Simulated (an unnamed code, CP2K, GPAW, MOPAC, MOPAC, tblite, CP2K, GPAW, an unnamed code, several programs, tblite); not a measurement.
# AgBr from cheap methods to r2SCAN

Aim: run AgBr through methods of unlike cost and see what each gets.

The COD entry's cell or inner coordinates are ideal or old and differ from later refinements, so a difference from it is no clean test against experiment.

Program: MOPAC, tblite, CP2K, GPAW, the unnamed code (versions at each run). Level of theory: no spin polarisation, static lattice; gaps from single points on the cell relaxed beforehand with r²SCAN. These are calculated values, not measurements.

**1. Starting point**

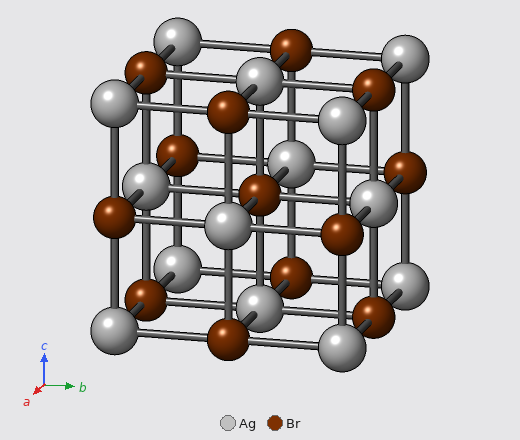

Start, viewed slightly off an axis; silver light grey, bromine brown. Atoms on the faces are drawn again on the opposite ones. The cell drawn here is the conventional one.

As a file:

```cif
data_structure
_symmetry_space_group_name_H-M 'Fm-3m'
_symmetry_Int_Tables_number 225
_cell_length_a 5.7855
_cell_length_b 5.7855
_cell_length_c 5.7855
_cell_angle_alpha 90.000
_cell_angle_beta 90.000
_cell_angle_gamma 90.000
_cell_volume 193.65
loop_
_atom_site_label
_atom_site_type_symbol
_atom_site_symmetry_multiplicity
_atom_site_Wyckoff_symbol
_atom_site_fract_x
_atom_site_fract_y
_atom_site_fract_z
_atom_site_occupancy
Ag1 Ag 4 a 0.00000 0.00000 0.00000 1
Br1 Br 4 b 0.50000 0.00000 0.00000 1
```

**2. PM7 (semi-empirical, MOPAC 23.2.5)**

The gap of PM6 and PM7 is a difference of Hartree-Fock-like orbital energies, with no screening; it often comes out too large, and it hangs on the parameters.

The input, run.mop:

```
PM7 1SCF GRADIENTS AUX(PRECISION=6) THREADS=1
crystal as a cluster of 2x2x2 conventional cells

Ag 5.785525 1 0.000000 1 0.000000 1
Br 8.678287 1 2.892762 1 2.892762 1
Ag 8.678287 1 2.892762 1 0.000000 1
Br 0.000000 1 5.785525 1 2.892762 1
Ag 8.678287 1 0.000000 1 2.892762 1
Br 0.000000 1 2.892762 1 5.785525 1
Ag 0.000000 1 0.000000 1 0.000000 1
Br 2.892762 1 2.892762 1 2.892762 1
Ag 2.892762 1 2.892762 1 0.000000 1
Br 5.785525 1 5.785525 1 2.892762 1
Ag 5.785525 1 5.785525 1 0.000000 1
Br 8.678287 1 8.678287 1 2.892762 1
Ag 8.678287 1 8.678287 1 0.000000 1
Br 0.000000 1 0.000000 1 2.892762 1
Ag 2.892762 1 0.000000 1 2.892762 1
Br 5.785525 1 2.892762 1 5.785525 1
Ag 5.785525 1 2.892762 1 2.892762 1
Br 8.678287 1 5.785525 1 5.785525 1
Ag 8.678287 1 5.785525 1 2.892762 1
Br 0.000000 1 8.678287 1 5.785525 1
Ag 5.785525 1 0.000000 1 5.785525 1
Br 8.678287 1 2.892762 1 8.678287 1
Ag 8.678287 1 2.892762 1 5.785525 1
Br 0.000000 1 5.785525 1 8.678287 1
Ag 8.678287 1 0.000000 1 8.678287 1
Br 0.000000 1 2.892762 1 0.000000 1
Ag 0.000000 1 5.785525 1 0.000000 1
Br 2.892762 1 8.678287 1 2.892762 1
Ag 2.892762 1 8.678287 1 0.000000 1
Br 5.785525 1 0.000000 1 2.892762 1
Ag 0.000000 1 2.892762 1 2.892762 1
Br 2.892762 1 5.785525 1 5.785525 1
Ag 2.892762 1 5.785525 1 2.892762 1
Br 5.785525 1 8.678287 1 5.785525 1
Ag 5.785525 1 8.678287 1 2.892762 1
Br 8.678287 1 0.000000 1 5.785525 1
Ag 0.000000 1 0.000000 1 5.785525 1
Br 2.892762 1 2.892762 1 8.678287 1
Ag 2.892762 1 2.892762 1 5.785525 1
Br 5.785525 1 5.785525 1 8.678287 1
Ag 5.785525 1 5.785525 1 5.785525 1
Br 8.678287 1 8.678287 1 8.678287 1
Ag 8.678287 1 8.678287 1 5.785525 1
Br 0.000000 1 0.000000 1 8.678287 1
Ag 2.892762 1 0.000000 1 8.678287 1
Br 5.785525 1 2.892762 1 0.000000 1
Ag 5.785525 1 2.892762 1 8.678287 1
Br 8.678287 1 5.785525 1 0.000000 1
Ag 8.678287 1 5.785525 1 8.678287 1
Br 0.000000 1 8.678287 1 0.000000 1
Ag 0.000000 1 8.678287 1 2.892762 1
Br 2.892762 1 0.000000 1 5.785525 1
Ag 0.000000 1 5.785525 1 5.785525 1
Br 2.892762 1 8.678287 1 8.678287 1
Ag 2.892762 1 8.678287 1 5.785525 1
Br 5.785525 1 0.000000 1 8.678287 1
Ag 0.000000 1 2.892762 1 8.678287 1
Br 2.892762 1 5.785525 1 0.000000 1
Ag 2.892762 1 5.785525 1 8.678287 1
Br 5.785525 1 8.678287 1 0.000000 1
Ag 5.785525 1 8.678287 1 8.678287 1
Br 8.678287 1 0.000000 1 0.000000 1
Ag 0.000000 1 8.678287 1 8.678287 1
Br 2.892762 1 0.000000 1 0.000000 1
Tv 11.571049 1 0.000000 1 0.000000 1
Tv 0.000000 1 11.571049 1 0.000000 1
Tv 0.000000 1 0.000000 1 11.571049 1
```

The run is started by

```console
mopac run.mop
```

Log:

```text
be used
 *  1SCF       - DO 1 SCF AND THEN STOP
 *  THREADS=1  - MULTI-THREADING NOT USED
 *  T=         - A TIME OF 172800.0 SECONDS REQUESTED
 *  DUMP=N     - RESTART FILE WRITTEN EVERY 7200.0 SECONDS REQUESTED
 *  AUX        - OUTPUT AUXILIARY INFORMATION
 *  GRADIENTS  - ALL GRADIENTS TO BE PRINTED
 *******************************************************************************
PM7 1SCF GRADIENTS AUX(PRECISION=6) THREADS=1
 crystal as a cluster of 2x2x2 conventional cells

   ATOM   CHEMICAL          X               Y               Z
  NUMBER   SYMBOL      (ANGSTROMS)     (ANGSTROMS)     (ANGSTROMS)

     1      Ag          5.78552500  *   0.00000000  *   0.00000000  *
     2      Br          8.67828700  *   2.89276200  *   2.89276200  *
     3      Ag          8.67828700  *   2.89276200  *   0.00000000  *
[... 63 lines of this table left out ...]
    67      Tv          0.00000000  *   0.00000000  *  11.57104900  *

                   THE SYSTEM IS A SOLID

                UNIT CELL TRANSLATION VECTORS

              X                Y              Z
    T1 =    11.5710490      0.0000000      0.0000000
    T2 =     0.0000000     11.5710490      0.0000000
    T3 =     0.0000000      0.0000000     11.5710490

          CARTESIAN COORDINATES

    NO.       ATOM           X           Y           Z

     1        Ag          5.7855      0.0000      0.0000
     2        Br          8.6783      2.8928      2.8928
     3        Ag          8.6783      2.8928      0.0000
[... 60 lines of this table left out ...]
    64        Br          2.8928      0.0000      0.0000

 General Reference for PM7:
 "Optimization of Parameters for Semiempirical Methods VI: More Modifications to the
 NDDO Approximations and Re-optimization of Parameters", J. J. P. Stewart, J. Mol. Mod., 1:32, 19 (2013)

           Empirical Formula: Ag32 Br32  =    64 atoms

      RHF CALCULATION, NO. OF DOUBLY OCCUPIED LEVELS = 288

                   THE SYSTEM IS A SOLID

                UNIT CELL TRANSLATION VECTORS

              X                Y              Z
    T1 =    11.5710490      0.0000000      0.0000000
    T2 =     0.0000000     11.5710490      0.0000000
    T3 =     0.0000000      0.0000000     11.5710490

 -------------------------------------------------------------------------------
 PM7 1SCF GRADIENTS AUX(PRECISION=6) THREADS=1
 crystal as a cluster of 2x2x2 conventional cells

     1SCF WAS SPECIFIED, SO BFGS WAS NOT USED
     SCF FIELD WAS ACHIEVED

                              PM7 CALCULATION
                                                       MOPAC v23.2.5 Linux

          FINAL HEAT OF FORMATION =        308.89666 KCAL/MOL =    1292.42364 KJ/MOL
          H.o.F. per unit cell    =          9.65302 KCAL, for 32 unit cells, unit cell = Ag1 Br1

          GRADIENT NORM           =        474.40792          =       59.30099 PER ATOM
          IONIZATION POTENTIAL    =          7.837104 EV
          HOMO LUMO ENERGIES (EV) =         -7.837 -5.399
          NO. OF FILLED LEVELS    =        288
          MOLECULAR WEIGHT        =       6008.7040         POINT GROUP:  Td

          VOLUME OF UNIT CELL     =       1549.238 CUBIC ANGSTROMS

          DENSITY                 =          6.440 GRAMS/CC
                              A   =         11.571 ANGSTROMS
                              B   =         11.571 ANGSTROMS
                              C   =         11.571 ANGSTROMS
                            ALPHA =         90.000 DEGREES
                            BETA  =         90.000 DEGREES
                            GAMMA =         90.000 DEGREES

[... 24 lines left out ...]
       FINAL  POINT  AND  DERIVATIVES
[... 177 lines left out ...]
    176         59 Ag    CARTESIAN Y     5.785525      0.073758  KCAL/ANGSTROM
    177         59 Ag    CARTESIAN Z     8.678287     -0.009170  KCAL/ANGSTROM
    178         60 Br    CARTESIAN X     5.785525     -2.813602  KCAL/ANGSTROM
    179         60 Br    CARTESIAN Y     8.678287     -0.025572  KCAL/ANGSTROM
    180         60 Br    CARTESIAN Z     0.000000      0.111971  KCAL/ANGSTROM
    181         61 Ag    CARTESIAN X     5.785525      2.572598  KCAL/ANGSTROM
    182         61 Ag    CARTESIAN Y     8.678287     -0.020937  KCAL/ANGSTROM
    183         61 Ag    CARTESIAN Z     8.678287     -0.046780  KCAL/ANGSTROM
    184         62 Br    CARTESIAN X     8.678287     -2.608807  KCAL/ANGSTROM
    185         62 Br    CARTESIAN Y     0.000000     -0.019940  KCAL/ANGSTROM
    186         62 Br    CARTESIAN Z     0.000000     -0.104580  KCAL/ANGSTROM
    187         63 Ag    CARTESIAN X     0.000000     -2.774025  KCAL/ANGSTROM
    188         63 Ag    CARTESIAN Y     8.678287      0.494008  KCAL/ANGSTROM
    189         63 Ag    CARTESIAN Z     8.678287      0.583992  KCAL/ANGSTROM
    190         64 Br    CARTESIAN X     2.892762      3.066499  KCAL/ANGSTROM
    191         64 Br    CARTESIAN Y     0.000000      0.103425  KCAL/ANGSTROM
    192         64 Br    CARTESIAN Z     0.000000      0.042064  KCAL/ANGSTROM
    193         65 Tv    CARTESIAN X    11.571049    258.153870  KCAL/ANGSTROM
    194         65 Tv    CARTESIAN Y     0.000000     -1.121115  KCAL/ANGSTROM
    195         65 Tv    CARTESIAN Z     0.000000     -1.469299  KCAL/ANGSTROM
    196         66 Tv    CARTESIAN X     0.000000     -0.331658  KCAL/ANGSTROM
    197         66 Tv    CARTESIAN Y    11.571049    280.734946  KCAL/ANGSTROM
    198         66 Tv    CARTESIAN Z     0.000000      0.306411  KCAL/ANGSTROM
    199         67 Tv    CARTESIAN X     0.000000     -0.434951  KCAL/ANGSTROM
    200         67 Tv    CARTESIAN Y     0.000000      0.301146  KCAL/ANGSTROM
    201         67 Tv    CARTESIAN Z    11.571049    281.273185  KCAL/ANGSTROM

   ATOM   CHEMICAL          X               Y               Z
  NUMBER   SYMBOL      (ANGSTROMS)     (ANGSTROMS)     (ANGSTROMS)

     1      Ag          5.78552500  *   0.00000000  *   0.00000000  *
     2      Br          8.67828700  *   2.89276200  *   2.89276200  *
     3      Ag          8.67828700  *   2.89276200  *   0.00000000  *
[... 63 lines of this table left out ...]
    67      Tv          0.00000000  *   0.00000000  *  11.57104900  *

                             CARTESIAN COORDINATES

   1   Ag        5.785525000     0.000000000     0.000000000
   2   Br        8.678287000     2.892762000     2.892762000
   3   Ag        8.678287000     2.892762000     0.000000000
[... 60 lines of this table left out ...]
  64   Br        2.892762000     0.000000000     0.000000000

           Empirical Formula: Ag32 Br32  =    64 atoms

                  EIGENVALUES
 -30.43444 -26.98112 -26.97907 -26.97212 -26.96528 -26.96331 -26.95738 -25.28320
 -25.27676 -25.27535 -25.27161 -25.26840 -25.26277 -25.26087 -25.25739 -25.24058
 -25.23858 -25.22800 -25.22666 -25.09613 -25.09482 -25.05709 -24.68979 -24.67315
[... 68 lines of this table left out ...]
 266.98271 266.98276 266.98531 266.98737 267.03750 267.04755 268.02669 268.03104

              NET ATOMIC CHARGES AND DIPOLE CONTRIBUTIONS

  ATOM NO.   TYPE          CHARGE      No. of ELECS.   s-Pop       p-Pop       d-Pop
    1         Ag           0.340594       10.6594     0.63423     0.03565     9.98952
    2         Br          -0.304718        7.3047     1.96810     5.33371     0.00291
    3         Ag           0.330598       10.6694     0.65401     0.03591     9.97949
[... 60 lines of this table left out ...]
   64         Br          -0.371395        7.3714     1.96649     5.40208     0.00283

          ATOMIC ORBITAL ELECTRON POPULATIONS

     Atom    s        px        py        pz      x^2-y^2     xz        z^2       yz        xy
    1 Ag   0.63423   0.01182   0.01191   0.01192   1.99522   1.99965   1.99532   1.99969   1.99964
    2 Br   1.96810   1.82164   1.76326   1.74881   0.00085   0.00040   0.00085   0.00040   0.00040
    3 Ag   0.65401   0.01198   0.01196   0.01196   1.99287   1.99959   1.98767   1.99968   1.99968
[... 60 lines of this table left out ...]
   64 Br   1.96649   1.79389   1.80416   1.80403   0.00082   0.00039   0.00082   0.00039   0.00039

 **********************
 *                    *
 * JOB ENDED NORMALLY *
 *                    *
 **********************

 TOTAL JOB TIME:           101.41 SECONDS

 == MOPAC DONE ==
```

Run time: 1.7 min. Hardware: 1 thread of Arm Neoverse V1, shared host; peak memory 0.1 GiB.

Gap 2.44 eV. The 64 atoms of the cluster fold only a few k-points onto the zone centre, so gap and energy may not be converged in the cluster's size.

**3. GFN1-xTB (tight binding, tblite 0.8.0)**

The input, run.py:

```python
import json
from ase import Atoms
from ase.build import make_supercell
from ase.units import Bohr, GPa, Hartree
from tblite.interface import Calculator

atoms = Atoms(['Ag', 'Br'],
              cell=[[0.0, 2.8927623, 2.8927623], [2.8927623, 0.0, 2.8927623], [2.8927623, 2.8927623, 0.0]],
              scaled_positions=[[0.0, 0.0, 0.0], [0.5, 0.5, 0.5]],
              pbc=True)
cluster = make_supercell(atoms, [[-2, 2, 2], [2, -2, 2], [2, 2, -2]])
calc = Calculator('GFN1-xTB', cluster.numbers, cluster.positions / Bohr, lattice=cluster.cell[:] / Bohr, periodic=cluster.pbc)
calc.set('temperature', 0.02 / Hartree)
calc.set('max-iter', 150)
res = calc.singlepoint()
levels = res.get('orbital-energies') * Hartree
nv = round(res.get('orbital-occupations').sum() / 2)
cells = len(cluster) // len(atoms)
out = {'energy_per_cell': res.get('energy') * Hartree / cells, 'homo': levels[nv - 1], 'lumo': levels[nv],
       'stress': (-res.get('virial') * Hartree / cluster.get_volume() / GPa).tolist(), 'charges': res.get('charges')[:len(atoms)].tolist(), 'electrons': 2 * nv / cells}
json.dump(out, open('results.json', 'w'))
for key, value in out.items():
    print(key, value)
```

The run is started by

```console
python run.py
```

Log:

```text
------------------------------------------------------------
  cycle        total energy    energy error   density error
------------------------------------------------------------
      1     -244.4085976638  -2.4390508E+02   9.2028370E-01
      2     -246.7942229750  -2.3856253E+00   5.4442556E-01
      3     -247.6623865548  -8.6816358E-01   3.8694324E-01
      4     -249.2570351234  -1.5946486E+00   1.0157489E-02
      5     -249.2569595390   7.5584381E-05   5.9279638E-03
      6     -249.2572133625  -2.5382346E-04   9.7802055E-04
      7     -249.2572343954  -2.1032944E-05   5.8191206E-05
      8     -249.2572344425  -4.7089742E-08   3.0986347E-05
      9     -249.2572344575  -1.4985858E-08   4.2865006E-07
------------------------------------------------------------

energy_per_cell -211.95733831840855
homo -8.791703252599882
lumo -7.008708809505524
stress [[2.561028436900841, -8.584259901990635e-15, -3.3825321084878814e-16], [-8.614204531393407e-15, 2.561028436900846, 2.0665693711816652e-15], [-3.5578619873473554e-16, 2.0547839007659306e-15, 2.561028436900879]]
charges [0.16839302423827007, -0.16839380040387145]
electrons 18.0
```

Hardware: 1 thread of Arm Neoverse V1, shared host.

Gap 1.78 eV; pressure 2.6 GPa. The 64 atoms of the cluster fold only a few k-points onto the zone centre, so gap and energy may not be converged in the cluster's size.

Further single points at scaled volumes (the reference cell, shape and fractional coordinates held; logs not shown):

```tsv
volume (Å³/atom)	energy (meV/atom, from the lowest)
21.30	147.8
22.75	50.6
24.21	6.6
25.66	0.0
27.11	19.8
```

A third-order Birch-Murnaghan fit gives V₀ = 25.23 Å³ an atom and B₀ = 56 GPa, with shape and fractional coordinates held.

**4. GFN2-xTB (tight binding, tblite 0.8.0)**

The input, run.py:

```python
import json
from ase import Atoms
from ase.build import make_supercell
from ase.units import Bohr, GPa, Hartree
from tblite.interface import Calculator

atoms = Atoms(['Ag', 'Br'],
              cell=[[0.0, 2.8927623, 2.8927623], [2.8927623, 0.0, 2.8927623], [2.8927623, 2.8927623, 0.0]],
              scaled_positions=[[0.0, 0.0, 0.0], [0.5, 0.5, 0.5]],
              pbc=True)
cluster = make_supercell(atoms, [[-2, 2, 2], [2, -2, 2], [2, 2, -2]])
calc = Calculator('GFN2-xTB', cluster.numbers, cluster.positions / Bohr, lattice=cluster.cell[:] / Bohr, periodic=cluster.pbc)
calc.set('temperature', 0.02 / Hartree)
calc.set('max-iter', 150)
res = calc.singlepoint()
levels = res.get('orbital-energies') * Hartree
nv = round(res.get('orbital-occupations').sum() / 2)
cells = len(cluster) // len(atoms)
out = {'energy_per_cell': res.get('energy') * Hartree / cells, 'homo': levels[nv - 1], 'lumo': levels[nv],
       'stress': (-res.get('virial') * Hartree / cluster.get_volume() / GPa).tolist(), 'charges': res.get('charges')[:len(atoms)].tolist(), 'electrons': 2 * nv / cells}
json.dump(out, open('results.json', 'w'))
for key, value in out.items():
    print(key, value)
```

The run is started by

```console
python run.py
```

Log:

```text
------------------------------------------------------------
  cycle        total energy    energy error   density error
------------------------------------------------------------
      1     -259.2064659859  -2.5942487E+02   1.8141563E-01
      2     -259.6287599227  -4.2229394E-01   9.7091226E-02
      3     -259.6500498969  -2.1289974E-02   3.0705645E-02
      4     -259.6529834710  -2.9335741E-03   9.3651302E-04
      5     -259.6529894417  -5.9706932E-06   2.4677392E-04
      6     -259.6529895399  -9.8227019E-08   2.0268752E-05
      7     -259.6529895540  -1.4058685E-08   1.3412491E-05
------------------------------------------------------------

energy_per_cell -220.79742909795166
homo -10.306593845579249
lumo -6.599441943596504
stress [[-0.273962318862477, -9.306003497081071e-15, 2.2220658373426154e-14], [-9.294596516141951e-15, -0.27396231886253863, -7.559690123611256e-15], [2.2209404186010834e-14, -7.623418608433024e-15, -0.2739623188627196]]
charges [0.2512929424282556, -0.2512919533372643]
electrons 18.0
```

Hardware: 1 thread of Arm Neoverse V1, shared host.

Gap 3.71 eV; pressure -0.3 GPa. The 64 atoms of the cluster fold only a few k-points onto the zone centre, so gap and energy may not be converged in the cluster's size.

Further single points at scaled volumes (the reference cell, shape and fractional coordinates held; logs not shown):

```tsv
volume (Å³/atom)	energy (meV/atom, from the lowest)
21.30	60.5
22.75	12.5
24.21	0.0
25.66	13.6
27.11	44.7
```

A third-order Birch-Murnaghan fit gives V₀ = 24.09 Å³ an atom and B₀ = 47 GPa, with shape and fractional coordinates held.

[end of part 1 of 2]
